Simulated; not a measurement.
# Single-point calculation of CdF2

The run: single-point calculation of CdF2 (R3m, 3 atoms in the cell). Method and program: DFT, PBE, plane waves, PAW, no spin polarisation.

The structure derives from a Materials Project entry. Figures and captions count atoms from 1; the log counts them from 0 in places.

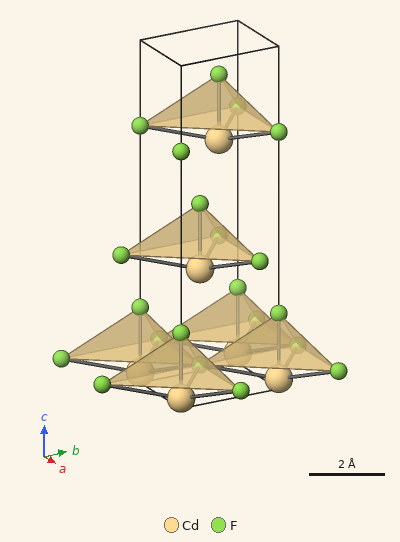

Figure 1. The input geometry (polyhedral view of the cell 3 times as large as that of the calculation, set on its symmetry axes, seen slightly off an axis; polyhedra are completed across the faces of the cell).

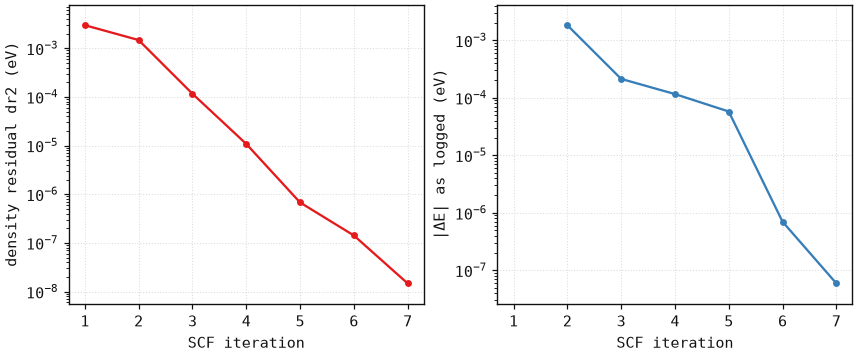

Figure 2. Convergence of the self-consistent field: density residual dr2 and size of the energy change against the SCF iteration. The residual falls at every step.

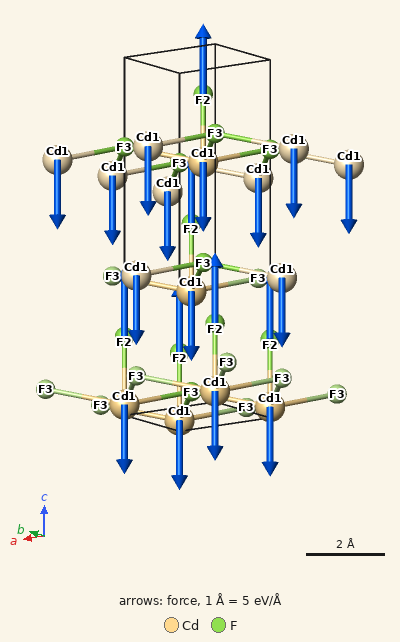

Figure 3. Forces on the atoms as blue arrows (ball-and-stick view of the cell 3 times as large as that of the calculation, set on its symmetry axes, seen at an oblique angle; neighbours outside the cell are drawn fainter; atoms are numbered from 1 in the order of the input); the smallest are left out. The largest act on F2 (9.23 eV/Å); Cd1 (9.11 eV/Å). The geometry is not a stationary point of this energy.

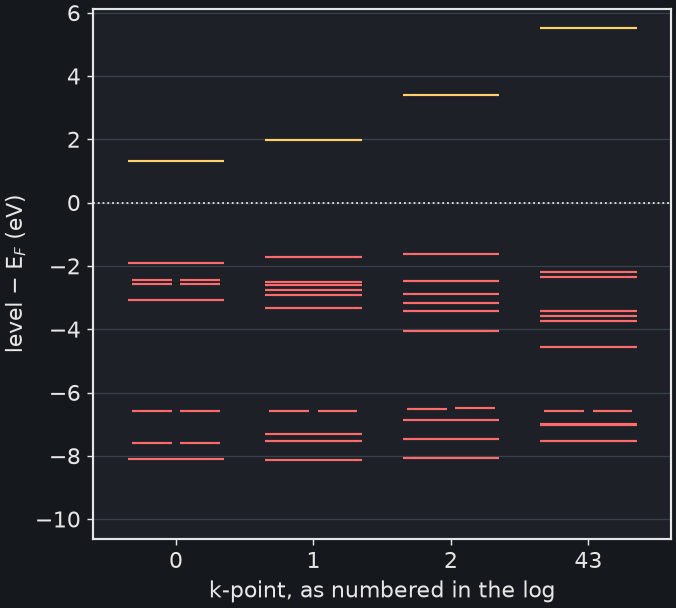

Figure 4. Kohn–Sham levels near the Fermi level (dotted) at the few k-points that the log prints; levels within 0.02 eV of each other stand side by side. Among these points the highest filled and lowest empty levels are 2.93 eV apart; the gap on the full mesh, 2.74 eV, has an edge at a point that isn't printed.

These pictures come from the run below.

### Input file
```yaml
crystal:
  lattice:
    - [0.0, 2.7005188915, 2.7005188915]
    - [2.7005188915, 0.0, 2.7005188915]
    - [2.7005188915, 2.7005188915, 0.0]
  atoms:
    - { symbol: Cd, position: [-0.09, 0.03, 0.03] }
    - { symbol: F, position: [0.34, 0.22, 0.22] }
    - { symbol: F, position: [0.75, 0.75, 0.75] }
kpoints:
  mp_grid: { grid: [7, 7, 7] }
scf:
  occupations: { method: fermi_dirac, width: 0.03 }
hamiltonian:
  xc: pbe
  pseudopotentials: { kind: paw }
output:
  forces: true
  stress: true
  eigenvalues: true
  efg: { contact_densities: true }
  populations: true
basis:
  xc_grid: 2
```

Command:
```bash
dft run input.yaml --threads 1 --pin off --max-ram 3072MiB --backend cpu --events-out ev --progress --plain --runs-dir out
```

### What the program printed
```
Cd: output.efg is read without spin–orbit coupling, which moves field gradients at and beside such atoms by some per cent and up to a factor of two; PAW files take it under magnetization.noncollinear and magnetization.spin_orbit
Engine: dft, x86_64-unknown-linux-gnu
Pseudopotentials: kind: paw
Pseudopotential: Cd, paw, valence charge 20, recommended cutoff 420 eV (normal), Cd.paw
Pseudopotential: F, paw, valence charge 7, recommended cutoff 420 eV (normal), F.paw
Functional definition: PBE
  parameter kappa = 0.804
  parameter beta = 0.06672455060314922
  exchange = pbe_x(kappa = kappa, mu = beta*pi^2/3)
  correlation = pbe_c(beta = beta)
Crystal: 3 atoms, lattice volume = 39.389 Å³
Basis set: ecut = 420 eV, 749 PW (Γ), exchange–correlation on 54×54×54 points (8 copies of the dense FFT grid, shifted against one another)
Bands: 21, of which v1, the nominal top of the filled ones, is band 17 counted from 1 (16 counted from 0)
Symmetry: 6 space group operations
Space group: R3m (ITA 160), of the structure as read, at distance tolerance 3.4e-5 Å
k-points: 44 of 343 (time reversal used)
Non-local potential: Cd, projectors of the file, l = 0: 3, l = 1: 2, l = 2: 2, l = 3: 1
Non-local potential: F, projectors of the file, l = 0: 2, l = 1: 2, l = 2: 1
PAW form: soft (Blöchl's): semilocal exchange-correlation on the pseudo side does not see the compensation charge
PAW one-centre angular grid: Cd, 590 points (default); XC on 64 Gauss nodes
PAW one-centre angular grid: F, 110 points (default); XC on 64 Gauss nodes
Initial density: superposition of atomic densities (neutral atoms: chi_scale 0, normalization atom), corrected by the library's trained network
Initial wavefunctions: pseudopotential atomic-orbital guess
Functional: x = pbe(κ = 0.804, μ = 0.2195149727645171), c = pbe(β = 0.06672455060314922)
SCF iter   1: F=—  HF=-9870.580239 eV  |F-HF|=—  |Δ(HF+E_count)|=         —  Δρ=3.13e-3  dr2=2.97e-3  ethr=1.77e-3  ⟨swp⟩=5.4  Hψ=3924  notcnv=0
preconditioner: auto → none  [insulator: Δε(μ)=2.751 eV  Ē_g=16.747 eV  σ=0.030 eV  W_gap=1.00  n_scr=14 (ndim 8)  ℏωp=30.2 eV  f_vac=0.145  D(μ)=0.00/eV (n_scr^D=0)  ε∞_Penn≈4.2]
SCF iter   2: F=—  HF=-9870.582070 eV  |F-HF|=—  |Δ(HF+E_count)|=   1.83e-3  Δρ=2.63e-3  dr2=1.47e-3  ethr=8.75e-6  ⟨swp⟩=2.1  Hψ=1991  notcnv=0
SCF iter   3: F=—  HF=-9870.581856 eV  |F-HF|=—  |Δ(HF+E_count)|=   2.13e-4  Δρ=7.79e-4  dr2=1.16e-4  ethr=4.32e-6  ⟨swp⟩=2.0  Hψ=1572  notcnv=0
SCF iter   4: F=—  HF=-9870.581973 eV  |F-HF|=—  |Δ(HF+E_count)|=   1.16e-4  Δρ=2.62e-4  dr2=1.08e-5  ethr=3.41e-7  ⟨swp⟩=2.0  Hψ=1406  notcnv=0
SCF iter   5: F=—  HF=-9870.582031 eV  |F-HF|=—  |Δ(HF+E_count)|=   5.77e-5  Δρ=6.33e-5  dr2=6.77e-7  ethr=3.18e-8  ⟨swp⟩=2.0  Hψ=1492  notcnv=0
SCF iter   6: F=—  HF=-9870.582031 eV  |F-HF|=—  |Δ(HF+E_count)|=   6.99e-7  Δρ=2.61e-5  dr2=1.42e-7  ethr=2.94e-10  ⟨swp⟩=5.0  Hψ=3875  notcnv=0
SCF iter   7: F=-9870.582031 eV  HF=-9870.582031 eV  |F-HF|=6.40e-9  |Δ(HF+E_count)|=   5.91e-8  Δρ=8.44e-6  dr2=1.47e-8  ethr=2.94e-10  ⟨swp⟩=5.0  Hψ=3763  notcnv=0
SCF 1 converged in 7 iterations: F = -9870.582031 eV  dr2 = 1.47e-8
  greatest PAW one-centre occupation: 1.001 electrons in one spin orbital (limit 2), on the Cd atom at site 0 (counted from 0), in its partial waves of l = 1
SCF converged after 7 iterations
Free energy (F): -9870.582031 eV
Harris-Foulkes:  -9870.582031 eV  (|F-HF|=6.40e-9)
Internal energy: -9870.582031 eV  (E = F + TS)
E sigma→0 (E₀):  -9870.582031 eV
Fermi energy:    8.235209 eV
--- Per-component energies (eV) ---
  E_band       = -485.874744
  E_kinetic    = 923.462731
  E_local      = -4389.945866  (includes V_loc(G=0)·N_el)
  E_nonlocal   = 185.282630
  E_hartree    = 1949.924685
  E_xc         = -336.299290
  E_vxc        = -426.192205  (∫ρ·V_xc dr)
  E_paw        = -4488.484442  (= ΣΔE_a)
  E_vpaw       = -678.335732  (= ΣTr[D̂ρ^β])
  E_aug_tail   = 0.004213  (compensation charges beyond the density's cutoff)
  E_ewald      = -3714.526692
  E_smearing   = -0.000000  (= −TS)
  E_closure    = -0.000000  (closes the sum)
  Σ components = -9870.582031   (vs F -9870.582031, Δ=0.00e0)
--- Forces (eV/Å), atoms counted from 1 ---
  atom   1  Cd    -5.25832572     5.25832572     5.25832572
  atom   2  F      5.32695742    -5.32695742    -5.32695742
  atom   3  F     -0.06859486     0.06859486     0.06859486
  max |Σ_I F_I| component: 3.68e-5 eV/Å
--- Stress (GPa, compression-positive) ---
       26.559375     -17.455465     -17.455465
      -17.455465      26.559375      17.455465
      -17.455465      17.455465      26.559375
  P = ⅓ Tr σ = 26.5594 GPa (265.594 kbar)
--- PAW observables at the nuclei: V_zz in 10²¹ V/m², potentials from the cell's mean, atoms counted from 1 ---
  atom   1  Cd V_zz =   -18.359487   η = 0.0000   by run symmetry: allowed
            electrostatic potential = -7706.622389 V   contact ρ = 1035846.367354 e/Å³
  atom   2  F  V_zz =    +5.373229   η = 0.0000   by run symmetry: allowed
            electrostatic potential = -740.521648 V   contact ρ = 3127.396005 e/Å³
  atom   3  F  V_zz =    -1.398482   η = 0.0000   by run symmetry: allowed
            electrostatic potential = -740.601635 V   contact ρ = 3128.143045 e/Å³
--- Band table (eV; the first three rows and the last of 44) ---
  k-point 0: bands = ["-91.9865", "-53.1342", "-53.1059", "-53.1059", "-14.8972", "-13.5984", "0.1478", "0.6600", "0.6600", "1.6588", "1.6588", "5.1749", "5.6794", "5.6794", "5.7933", "5.7933", "6.3212", "9.5479", "19.0852", "19.0852", "20.4551"]
  k-point 1: bands = ["-91.9865", "-53.1344", "-53.1064", "-53.1060", "-14.8489", "-13.6347", "0.1119", "0.6997", "0.9213", "1.6557", "1.6667", "4.9222", "5.3078", "5.4809", "5.6298", "5.7366", "6.5182", "10.2075", "18.0357", "19.2699", "20.9467"]
  k-point 2: bands = ["-91.9864", "-53.1348", "-53.1073", "-53.1062", "-14.7321", "-13.7229", "0.1623", "0.7596", "1.3743", "1.7303", "1.7403", "4.1856", "4.8219", "5.0692", "5.3371", "5.7647", "6.6156", "11.6402", "16.6596", "19.6979", "21.7117"]
  k-point 43: bands = ["-91.9864", "-53.1370", "-53.1067", "-53.1065", "-14.5906", "-13.8018", "0.7218", "1.1981", "1.2525", "1.6498", "1.6607", "3.6694", "4.4856", "4.6727", "4.8161", "5.9055", "6.0381", "13.7714", "16.3386", "19.9273", "20.9142"]
--- Löwdin populations: 3 sites ---
  site symbol       q [e]
     0     Cd     18.4251
     1      F      7.7132
     2      F      7.7154
  spilling = 0.004303 (of n_electrons = 34.000000)
```

### File populations.tsv
```
# site	symbol	l	j	q
# orbitals = lowdin
# n_electrons = 34.000000
# spilling = 0.004303
0	Cd	0_4S	-	1.998408
0	Cd	0_5S	-	0.456846
0	Cd	1_4P	-	5.998278
0	Cd	2_4D	-	9.971529
1	F	0_2S	-	1.942362
1	F	1_2P	-	5.770832
2	F	0_2S	-	1.957183
2	F	1_2P	-	5.758260
```

### Summary

```tsv
quantity	value
outcome	converged
space group (tolerance 0.01 Å)	R3m (160)
electrons treated	34
free energy	−9870.5820 eV
Fermi energy	8.235 eV
gap on the k-point mesh	2.74 eV
pressure	26.56 GPa
largest force (length of the vector)	9.227 eV/Å
hardware	1 thread of Intel Xeon (Granite Rapids), 16 GiB of memory available, shared host
wall time	3 s
peak memory	0.43 GiB
```

### Remarks

Settings noted for this run: basis.xc_grid = 2. The program warns: the field gradients leave out spin–orbit coupling. The cell is under a pressure of 27 GPa at this level, so it is not at its volume of zero pressure.
